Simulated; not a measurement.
## Mending a single-point calculation on ZrO₂

System: ZrO₂ (6 atoms in the cell).
Method of the first run: DFT, PBE, plane waves, PAW.

The structure derives from an entry of the Crystallography Open Database. Text and figures count atoms from 1; the logs count them from 0 in places.

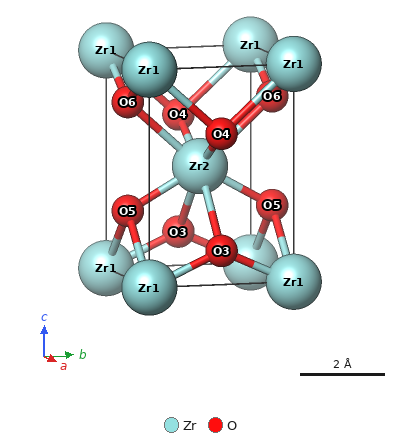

**Figure 1.** The structure as given in the input (ball-and-stick view of the cell of the calculation, seen slightly off an axis; atoms are numbered from 1 in the order of the input).

The input, the first run:
```yaml
crystal:
  lattice:
    - [3.6210708618, 0.0, 0.0]
    - [0.0, 3.6210708618, 0.0]
    - [0.0, 0.0, 5.2824585185]
  atoms:
    - { symbol: Zr, position: [0.0, 0.0, 0.0] }
    - { symbol: Zr, position: [0.5, 0.5, 0.5] }
    - { symbol: O, position: [0.0, 0.5, 0.1549269679] }
    - { symbol: O, position: [0.0, 0.5, 0.6927881265] }
    - { symbol: O, position: [0.5, 0.0, 0.3072118735] }
    - { symbol: O, position: [0.5, 0.0, 0.8072118735] }
basis:
  ecutwfc: 420
kpoints:
  mp_grid: { grid: [6, 6, 4] }
hamiltonian:
  xc: pbe
scf:
  occupations: { method: gaussian, width: 0.05 }
  max_iter: 50
output:
  forces: true
  eigenvalues: true
  stress: true
magnetization:
  spin_polarized: "yes please"
```

Command:
```bash
dft run input.yaml --threads 1 --pin off --max-ram 2560MiB --backend cpu --events-out ev --progress --plain --runs-dir out
```

Hardware: 1 thread of Arm Neoverse V1, 24 GiB of memory available, shared host.

Output (the first run):
```
Error: YAML parse error: error: line 27 column 19: invalid boolean (strict mode expects true/false)
  --> <input>:27:19
   |
25 |   stress: true
26 | magnetization:
27 |   spin_polarized: "yes please"
   |                   ^ invalid boolean (strict mode expects true/false)
```

What should be changed in this input?

A setting was made wrong on purpose: a value of the wrong type (`magnetization.spin_polarized`). The program refused the input: “YAML parse error: error: line 27 column 19: invalid boolean (strict mode expects true/false) --> <input>:27:19 | 25 | stress: true 26 | magnetization: 27 | spin_polarized: "yes please" | ^ invalid boolean (strict mode expects true/false)”

A run of the same system that converges differs from this input as follows (lines with − go, lines with + come):
```diff
-  max_iter: 50
-magnetization:
-  spin_polarized: "yes please"
```

Output, shortened to warnings, some set-up lines, iterations and results (the second run):
```
Basis set: ecut = 420 eV, 1345 PW (Γ), exchange–correlation on 50×50×72 points (8 copies of the dense FFT grid, shifted against one another)
Symmetry: 4 space group operations
k-points: 48 of 144 (time reversal used)
Initial density: superposition of atomic densities (neutral atoms: chi_scale 0, normalization atom), corrected by the library's trained network
[...]
SCF iter   1: F=—  HF=-10647.593350 eV  |F-HF|=—  |Δ(HF+E_count)|=         —  Δρ=3.43e-3  dr2=2.85e-3  ethr=1.77e-3  ⟨swp⟩=5.2  Hψ=5983  notcnv=0
SCF iter   2: F=—  HF=-10647.593241 eV  |F-HF|=—  |Δ(HF+E_count)|=   1.09e-4  Δρ=1.77e-3  dr2=6.14e-4  ethr=5.94e-6  ⟨swp⟩=2.0  Hψ=2923  notcnv=0
SCF iter   3: F=—  HF=-10647.593520 eV  |F-HF|=—  |Δ(HF+E_count)|=   2.79e-4  Δρ=6.92e-4  dr2=1.89e-4  ethr=1.28e-6  ⟨swp⟩=2.0  Hψ=2079  notcnv=0
SCF iter   4: F=—  HF=-10647.593563 eV  |F-HF|=—  |Δ(HF+E_count)|=   4.29e-5  Δρ=1.15e-4  dr2=5.33e-6  ethr=3.94e-7  ⟨swp⟩=2.0  Hψ=2055  notcnv=0
SCF iter   5: F=—  HF=-10647.593488 eV  |F-HF|=—  |Δ(HF+E_count)|=   7.52e-5  Δρ=6.14e-5  dr2=2.22e-6  ethr=1.11e-8  ⟨swp⟩=2.0  Hψ=2181  notcnv=0
SCF iter   6: F=—  HF=-10647.593488 eV  |F-HF|=—  |Δ(HF+E_count)|=   2.01e-7  Δρ=1.53e-5  dr2=1.28e-7  ethr=4.62e-9  ⟨swp⟩=2.0  Hψ=2091  notcnv=0
SCF iter   7: F=-10647.593488 eV  HF=-10647.593488 eV  |F-HF|=1.26e-8  |Δ(HF+E_count)|=   8.13e-8  Δρ=4.48e-6  dr2=1.53e-8  ethr=2.08e-10  ⟨swp⟩=6.2  Hψ=4857  notcnv=0
SCF 1 converged in 7 iterations: F = -10647.593488 eV  dr2 = 1.53e-8
SCF converged after 7 iterations
Free energy (F): -10647.593488 eV
Harris-Foulkes:  -10647.593488 eV  (|F-HF|=1.26e-8)
Internal energy: -10647.593488 eV  (E = F + TS)
E sigma→0 (E₀):  -10647.593488 eV
Fermi energy:    12.772398 eV
--- Per-component energies (eV) ---
  E_band       = -163.346993
  E_kinetic    = 1374.838910
  E_local      = -2414.330662  (includes V_loc(G=0)·N_el)
  E_nonlocal   = 343.346579
  E_hartree    = 798.975292
  E_xc         = -623.402885
  E_vxc        = -764.908182  (∫ρ·V_xc dr)
  E_paw        = -6537.980785  (= ΣΔE_a)
  E_vpaw       = -300.256332  (= ΣTr[D̂ρ^β])
  E_aug_tail   = 0.009972  (compensation charges beyond the density's cutoff)
  E_ewald      = -3589.049909
  E_smearing   = -0.000000  (= −TS)
  E_closure    = -0.000000  (closes the sum)
  Σ components = -10647.593488   (vs F -10647.593488, Δ=0.00e0)
--- Forces (eV/Å), atoms counted from 1 ---
  atom   1  Zr     0.00000000     0.00000000    -1.41741801
  atom   2  Zr     0.00000000     0.00000000     0.47550478
  atom   3  O      0.00000000     0.00000000     2.56878366
  atom   4  O      0.00000000     0.00000000    -1.46090913
  atom   5  O      0.00000000     0.00000000     0.10690902
  atom   6  O      0.00000000     0.00000000    -0.27281535
  max |Σ_I F_I| component: 5.50e-5 eV/Å
--- Stress (GPa, compression-positive) ---
       -0.537127       0.000000       0.000000
        0.000000       6.960179       0.000000
        0.000000       0.000000       5.051347
  P = ⅓ Tr σ = 3.8248 GPa (38.248 kbar)
```

The two runs side by side:

| quantity | the first run | the second run |
| --- | --- | --- |
| outcome | refused | converged |
| free energy per atom (eV) | – | −1774.5989 |
| gap on the mesh (eV) | – | 3.97 |
| pressure (GPa) | – | 3.82 |
| volume per atom (Å³) | – | 11.54 |
| largest force (eV/Å) | – | 2.569 |
| SCF iterations | – | 7 |
| irreducible k-points | – | 48 |
| plane waves at Γ | – | 1345 |
